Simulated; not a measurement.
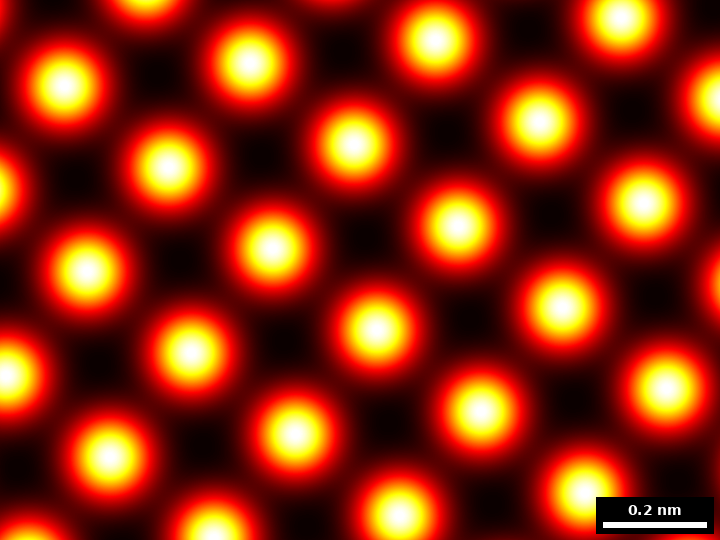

An image along [001] of one of the structures below (computed or model cells, partly hypothetical, each in its standard cell). The image is simulated as a sum over atoms of Z^1.7, blurred by a 1.30 Å probe (no channelling).

A. Pt
Space group P6/mmm (No. 191). a = 4.501 Å, b = 4.501 Å, c = 2.681 Å, α = 90.00°, β = 90.00°, γ = 120.00°
```json
{"atom": "Pt", "site": "1a", "symmetry": "6/mmm", "x": "0.0000", "y": "0.0000", "z": "0.0000"}
{"atom": "Pt", "site": "2d", "symmetry": "-6m2", "x": "0.3333", "y": "0.6667", "z": "0.5000"}
```

B. Pt
Space group Fm-3m (No. 225). a = 3.919 Å, b = 3.919 Å, c = 3.919 Å, α = 90.00°, β = 90.00°, γ = 90.00°
```json
{"atom": "Pt", "site": "4a", "symmetry": "m-3m", "x": "0.0000", "y": "0.0000", "z": "0.0000"}
```

C. Pt
Space group P6_3/mmc (No. 194). a = 2.814 Å, b = 2.814 Å, c = 4.896 Å, α = 90.00°, β = 90.00°, γ = 120.00°
| atom | site | symmetry | x | y | z |
| --- | --- | --- | --- | --- | --- |
| Pt | 2c | -6m2 | 0.3333 | 0.6667 | 0.2500 |

D. Pt
Space group Pm-3m (No. 221). a = 2.570 Å, b = 2.570 Å, c = 2.570 Å, α = 90.00°, β = 90.00°, γ = 90.00°
| atom | site | symmetry | x | y | z |
| --- | --- | --- | --- | --- | --- |
| Pt | 1a | m-3m | 0.0000 | 0.0000 | 0.0000 |

> Which structure was imaged?

D, Pt. Along [001] the projected cells are A 2.60 × 2.60 Å, 120°; B 1.96 × 1.96 Å, 90°; C 2.81 × 2.81 Å, 120°; D 2.57 × 2.57 Å, 90°. The image repeats as D does.

Structure D: a calculation's starting geometry; the starting structure was generated, so it need not be a known form of this composition.

Timing: 4 timed runs behind this needed 1.3 to 65 s of wall time each, on 2 to 4 threads of Arm Neoverse V1 or Arm Neoverse V2 (where recorded). Launch command of the longest: `dft run input.yaml --threads 2 --pin off --max-ram 6144MiB --backend cpu --events-out ev --progress --plain --runs-dir out`. Some hosts were shared with other jobs. The program was a development build.
